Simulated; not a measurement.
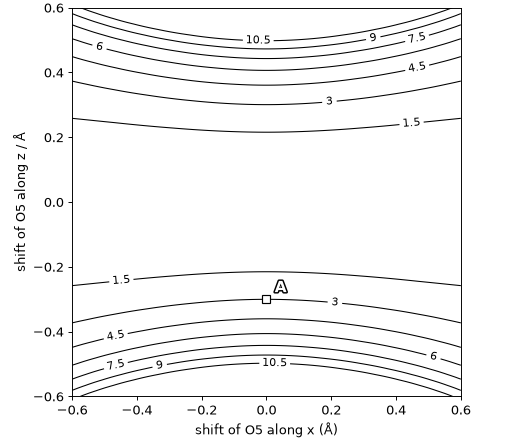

Al₂O₃ (P-3m1, No. 164; 5 atoms in the cell). Atom O5 is moved over a plane while all other atoms and the cell stay fixed (its periodic images move with it) (x along [1 0 0], y along [1 2 0], z along [0 0 1] of the conventional cell). Coordinates scanned: (1) shift of O5 along x; (2) shift of O5 along z. Grid: 5 × 5 points; 9 points were computed and 16 follow by symmetry. All energies are given in eV per cell relative to the lowest grid point. The reference cell is the one listed in the database, not relaxed at this level. The calculation used DFT LDA, scalar-relativistic, plane waves, PAW. Settings: cutoff 420 eV, k-mesh 12×12×4 in the order of the run's cell vectors, gaussian smearing 0.05 eV, no spin polarisation.

In the figure: contour lines labelled in eV (none above 10.5), the point A. Between grid points the surface is interpolated.

### Is A at rest? If not, where is it pushed?

A, at shift of O5 along x = 0.0 Å, shift of O5 along z = −0.3 Å, is not a stationary point. The computed force is 24 eV/Å in the plane, pointing up in the picture (components 0.0 and 23.5 eV/Å).
